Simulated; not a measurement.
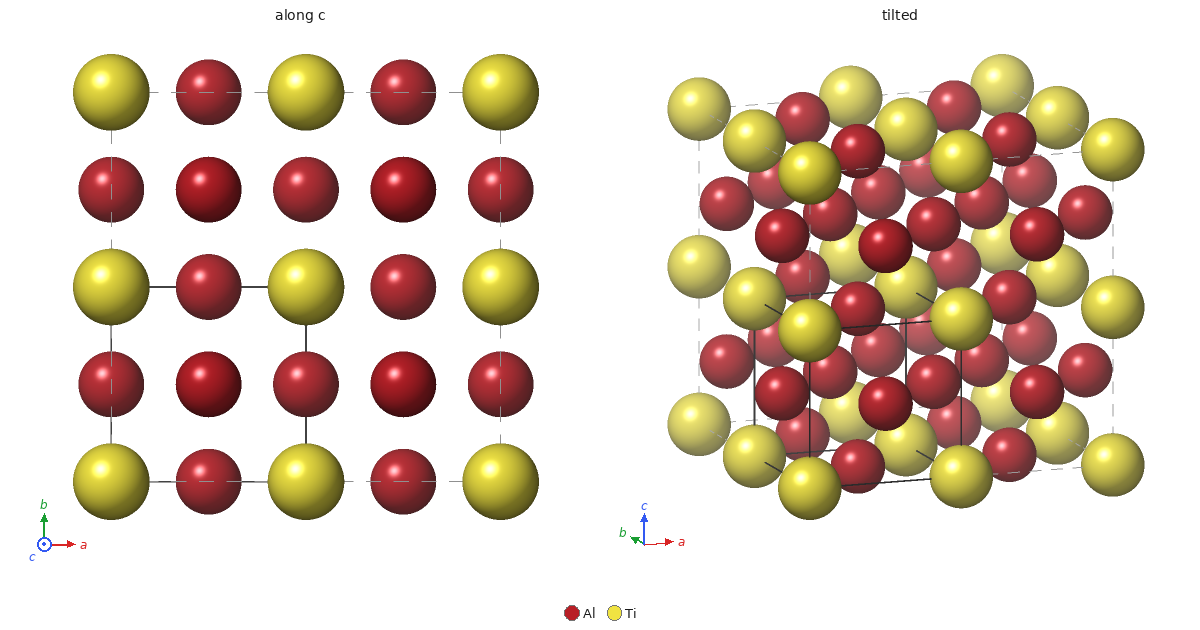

The crystal in a spheres-only representation, seen along the c axis and slightly off an axis. The drawing covers 2×2×2 cells, and the solid lines enclose one conventional unit cell.

TiAl3, space group Pm-3m (No. 221), a = 4.22 Å, b = 4.22 Å, c = 4.22 Å, α = 90.00°, β = 90.00°, γ = 90.00°.

Computed with DFT PBE, scalar-relativistic, plane waves, PAW. Settings: a kinetic-energy cutoff of 420 eV, k-point mesh 10×10×10, Gaussian smearing of 0.1 eV, no spin polarisation.

What is the band gap, if any?

Answer. No gap: in this calculation bands cross the Fermi level.

What is the computed pressure?

Answer. The computed pressure is -12.9 GPa (stretched: it would shrink).

Its origin is a structure listed in the Materials Project, with elements exchanged, so it need not be a known form of the compound. The cell was then strained or its atoms displaced on purpose. It was the input of a calculation with the program.

At this level of theory the cell isn't at rest (stretched, at -13 GPa), so its distances can differ from those at equilibrium, the more so the softer the solid.

Timing: the PBE single point behind this (4 atoms in its input) took 8.9 s of wall time on one thread (processor not recorded). Command: `dft run input.yaml --threads 1 --pin off --max-ram 1331MiB --backend cpu --events-out ev --progress --plain --runs-dir out`. The program was a development build.
